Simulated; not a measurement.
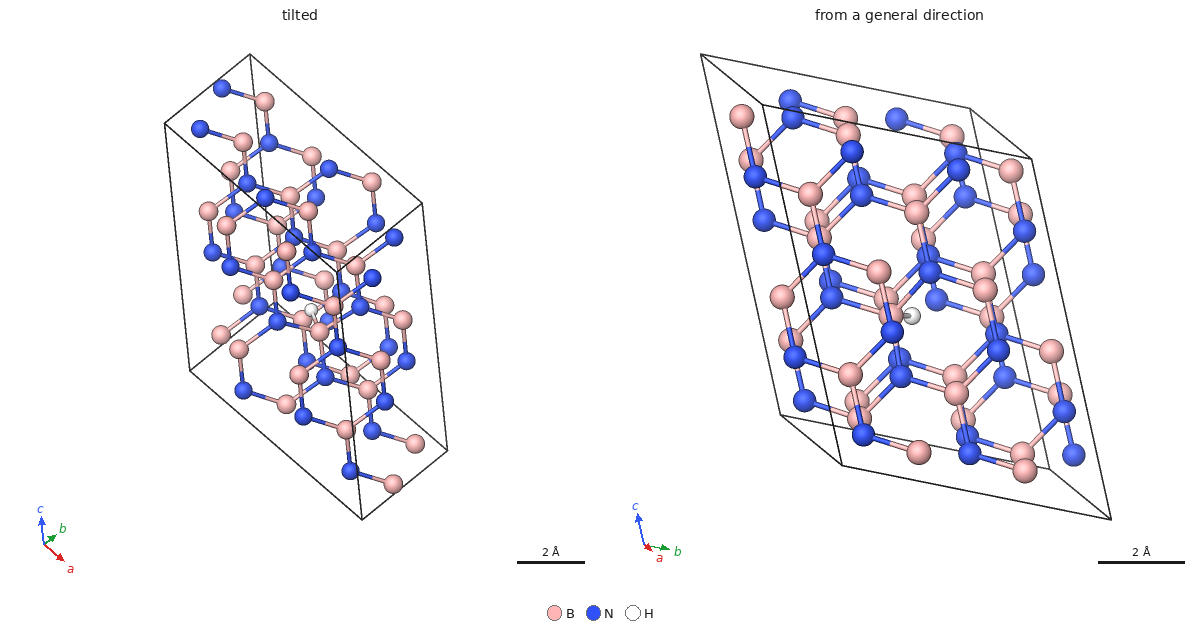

A ball-and-stick rendering, viewed slightly off an axis and from a general direction. The edges of the supercell are marked. The host is BN, in a cell of 48 sites, and the cell is neutral.

Q: Where does the cell differ from the host, and how?

A: An interstitial hydrogen atom. It is bonded to one B at about 1.3 Å.

Electronic-structure method: DFT PBE+D3(BJ), scalar-relativistic, plane waves, PAW. Parameters: plane waves up to 420 eV, a 2×2×2 grid in reciprocal space, Gaussian smearing of 0.01 eV, collinear spins.

Q: Is a magnetic moment found?

A: Yes, 1.0 μB in the cell.

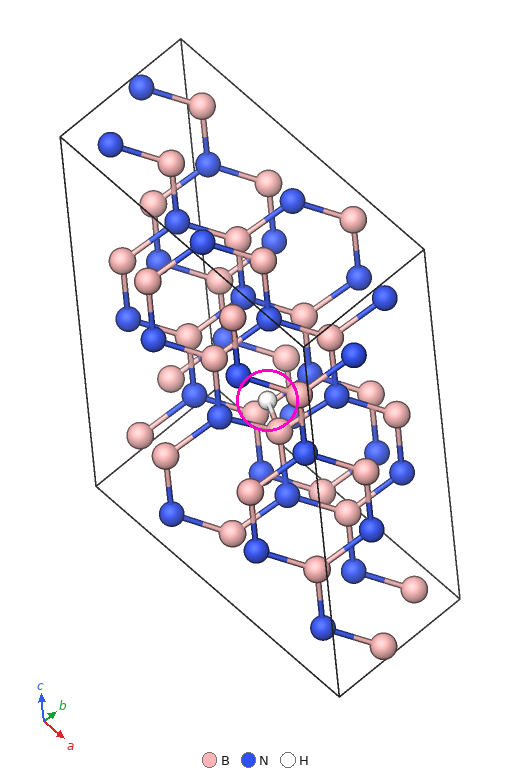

The same cell with a ring at the defect's site.

The atoms were relaxed in the host's cell with the program, DFT PBE+D3(BJ), scalar-relativistic, plane waves, PAW.

Timing: the PBE+D3(BJ) relaxation behind this (49 atoms in its input) needed 8.6 min (wall time) on 4 threads of Arm Neoverse V1, with a peak memory of 1.6 GiB. The machine was shared with other jobs. The program was a development build.
